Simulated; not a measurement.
```yaml
crystal:
  lattice:
    - [4.24561, 0.00000, 0.00000]
    - [0.00000, 4.24561, 0.00000]
    - [0.00000, 0.00000, 4.24561]
  atoms:
    - { symbol: Ta, position: [0.50000, 0.00000, 0.00000] }
    - { symbol: Ta, position: [0.00000, 0.50000, 0.00000] }
    - { symbol: Ta, position: [0.00000, 0.00000, 0.50000] }
    - { symbol: Ta, position: [0.50000, 0.50000, 0.50000] }
    - { symbol: N, position: [0.00000, 0.00000, 0.00000] }
    - { symbol: N, position: [0.50000, 0.50000, 0.00000] }
    - { symbol: N, position: [0.50000, 0.00000, 0.50000] }
    - { symbol: N, position: [0.00000, 0.50000, 0.50000] }
```

Space group Fm-3m; changed on purpose from its base cell (strained, and its atoms moved where the space group lets them); computed pressure about 39 GPa in this cell.

Computed with DFT PBEsol, scalar-relativistic, plane waves, PAW.

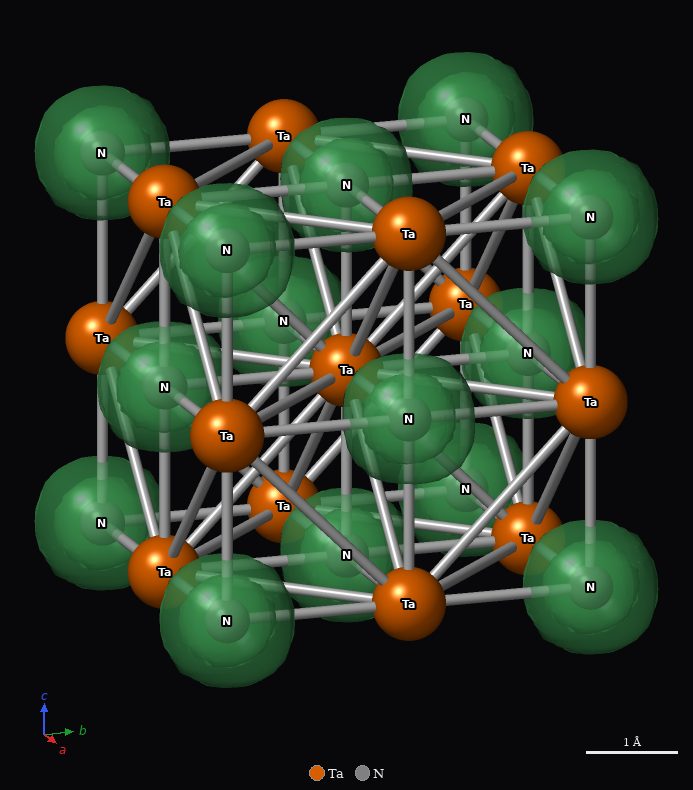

TaN. Isosurface of the ELF at 0.75 (green), seen slightly off an axis. Only the valence region is drawn (cores and ρ < 0.01 e/Å³ removed). Sticks mark near contacts.

Question: Describe the localisation domains.

Answer: The surface consists of four regions wrapped around N (the valence shell of each), counted in one cell of 8 atoms. Regions shared between cells count once.

Values along some short contacts:
Ta–N (2.12 Å): the ELF peaks at about 0.80 in the valence shell of N, 0.6 Å from its nucleus, and drops to about 0.15 between the two atoms: no localised pair shows between them. Ta–Ta (3.00 Å): the ELF is about 0.20 at the midpoint; no shared electron pair shows on this line.

Question: Metal or insulator at this level of theory?

Answer: It has no gap at the Fermi level in this calculation; for some compounds with open d or f shells that is a failure of the functional, or of the magnetic order tried, and not a property.

Time and hardware: the PBEsol single point behind this (2 atoms in its input) took 6.6 s of wall time on one thread (processor not recorded). The command was `dft run input.yaml --threads 1 --pin off --max-ram 1331MiB --backend cpu --events-out ev --progress --plain --runs-dir out`. The program was a development build.
